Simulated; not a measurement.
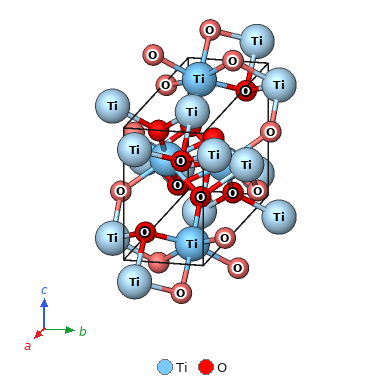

Ball-and-stick drawing of the structure, looking slightly off an axis. The edges of the conventional unit cell are marked. Every bond is drawn to its end, so some atoms lie outside the box, in fainter colours.

Cell constants: a = 9.520 Å, b = 2.976 Å, c = 4.970 Å, α = 90.00°, β = 90.00°, γ = 90.00°.

The composition is TiO2.

> Determine the space group.

Pnma (No. 62), with Ti on 4c, O on 4c and O on 4c.

> How is Ti coordinated?

Each Ti has six O in a distorted octahedral arrangement at about 1.9 to 2.1 Å. Some metal-metal contacts may not be counted.

> Which atoms are bonded to O?

Three Ti at about 1.9 to 2.1 Å.

Its origin is a structure as deposited in the Crystallography Open Database. The structure drawn was relaxed with the program, DFT PBE, scalar-relativistic, plane waves, PAW.

Timing: the PBE cell relaxation behind this (12 atoms in its input) took 3.6 min of wall time on 2 threads of Arm Neoverse V2, with a peak memory of 0.68 GiB. The host was shared with other jobs. The program was a development build.
